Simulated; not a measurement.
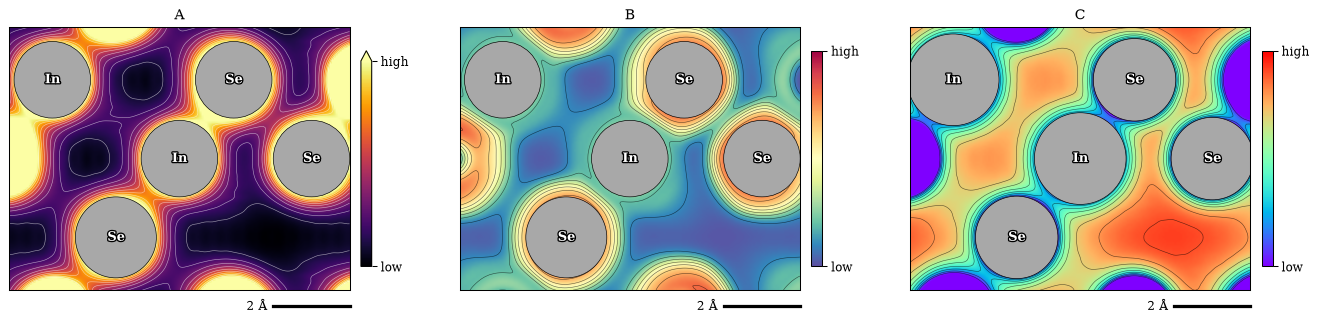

In2Se3: 3 fields on the (110) plane of the conventional cell, with unlabelled colour scales. Grey discs cover the atomic cores.

Space group P-3m1; a structure from a database of computed crystals, not necessarily the ambient phase; computed pressure about 30 GPa in this cell.

Method: Kohn-Sham DFT of a periodic cell, LDA, built-in PAW.

Q: Match the panels to the quantities (electron localisation function, electrostatic potential energy of an electron and valence pseudo-density).

A: Panel A: valence pseudo-density. Panel B: electron localisation function. Panel C: electrostatic potential energy of an electron (low next to the atoms, rising into the space between them). From the grid: In–Se (2.51 Å): the density is about 0.5 e/Å³ at the midpoint; the ELF is about 0.45 at the midpoint. In–Se (2.65 Å): the density is about 0.38 e/Å³ at the midpoint; the ELF is about 0.40 at the midpoint and 0.20 at its lowest between the atoms.

The LDA cell relaxation behind this (5 atoms in its input) needed 93 s on 2 threads of Arm Neoverse V2, with a peak memory of 0.54 GiB. The host was shared, so the time is rough. The program was a development build.
